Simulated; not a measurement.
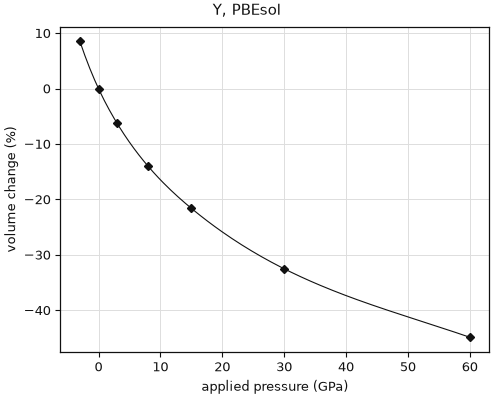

The figure shows the volume change against applied pressure for Y, space group Fm-3m (No. 225).

Starting cell:
```yaml
crystal:
  lattice:
    - [0.00000, 2.48850, 2.48850]
    - [2.48850, 0.00000, 2.48850]
    - [2.48850, 2.48850, 0.00000]
  atoms:
    - { symbol: Y, position: [0.00000, 0.00000, 0.00000] }
```

Computed with an electronic-structure code: volume, enthalpy and cell of a crystal along a series of hydrostatic pressures at zero temperature, keeping its symmetry; changes are against the given cell; the k mesh follows the cell and the gap; plane waves with PAW datasets, Γ-centred k mesh; energies extrapolated to zero smearing. Level: PBEsol, no spin polarisation.

wave cutoff 420 eV; occupations Gaussian; k mesh at zero pressure 14×14×14; smearing width at zero pressure 0.1 eV.

From this curve and the settings, what does the calculation give for the change of a and enthalpy change at the same points?

The change of a falls from 2.76 % at applied pressure −3 GPa to −18.01 % at 60 GPa. The enthalpy change rises from −0.60 eV/atom at applied pressure −3 GPa to 8.11 eV/atom at 60 GPa.

```json
{"applied pressure (GPa)": "-3", "change of a (%)": "2.76", "enthalpy change (eV/atom)": "-0.60"}
{"applied pressure (GPa)": "0", "change of a (%)": "0.00", "enthalpy change (eV/atom)": "0.00"}
{"applied pressure (GPa)": "3", "change of a (%)": "-2.13", "enthalpy change (eV/atom)": "0.56"}
{"applied pressure (GPa)": "8", "change of a (%)": "-4.90", "enthalpy change (eV/atom)": "1.42"}
{"applied pressure (GPa)": "15", "change of a (%)": "-7.79", "enthalpy change (eV/atom)": "2.52"}
{"applied pressure (GPa)": "30", "change of a (%)": "-12.28", "enthalpy change (eV/atom)": "4.62"}
{"applied pressure (GPa)": "60", "change of a (%)": "-18.01", "enthalpy change (eV/atom)": "8.11"}
```

Run times: 7 timed runs behind this needed 5.6 to 13 s of wall time each (median 7.2 s), on one thread of Arm Neoverse V1 or Arm Neoverse V2. For example: PBEsol cell relaxation, 5.6 s. Launch command: `dft run input.yaml --threads 1 --pin off --max-ram 2560MiB --backend cpu --events-out ev --progress --plain --runs-dir out`. The hosts were shared, and the program was a development build.
